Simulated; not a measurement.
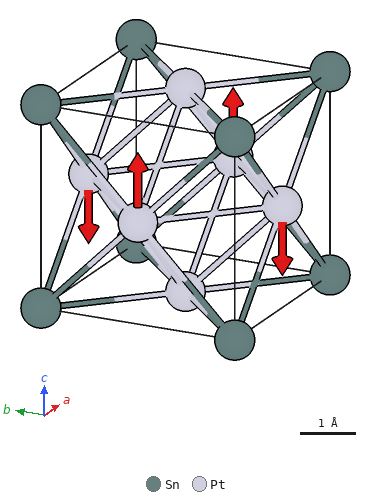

The lowest optical mode of solid SnPt3, space group Pm-3m (No. 221), at the zone centre. The red arrows are the displacements of the atoms (eigenvector over the root of the mass), of arbitrary overall length and sign. A ball-and-stick model of the cell of the calculation, seen from a free direction.

The calculation used DFT LDA, scalar-relativistic, plane waves, PAW.

The input:
```yaml
crystal:
  lattice:
    - [3.980378862, 0.0, 0.0]
    - [0.0, 3.980378862, 0.0]
    - [0.0, 0.0, 3.980378862]
  atoms:
    - { symbol: Sn, position: [0.0, 0.0, 0.0] }
    - { symbol: Pt, position: [0.0, 0.5, 0.5] }
    - { symbol: Pt, position: [0.5, 0.0, 0.5] }
    - { symbol: Pt, position: [0.5, 0.5, 0.0] }
basis:
  ecutwfc: 420
kpoints:
  mp_grid: { grid: [10, 10, 10] }
hamiltonian:
  xc: lda
scf:
  occupations: { method: fermi_dirac, width: 0.15 }
output:
  eigenvalues: true
phonons:
  method: dfpt
  eigenvectors: true
```

Run as
```bash
dft run input.yaml --threads 1 --pin off --max-ram 3072MiB --backend cpu --events-out ev --progress --plain --runs-dir out
```

The frequencies depend somewhat on the k-mesh and the smearing.

Is the structure stable against all modes at this point?

Yes: this softest mode has a real frequency, and so have all others here. That speaks for this wave vector alone: the rest of the zone isn't judged here. This is the T₂u mode (triply degenerate; one member of the set is drawn) at 92 cm⁻¹, the lowest optical level, silent by symmetry (neither infrared- nor Raman-active). The Sn atoms stay at rest; atoms of one kind move against one another, with no net shift of their sublattice.

Cost: a run of the LDA phonon calculation behind this needed 2.9 min on one thread of Intel Xeon Platinum 8259CL (Skylake/Cascade Lake), with a peak memory of 1.8 GiB. The host was shared, so the time is rough. The program was a development build.
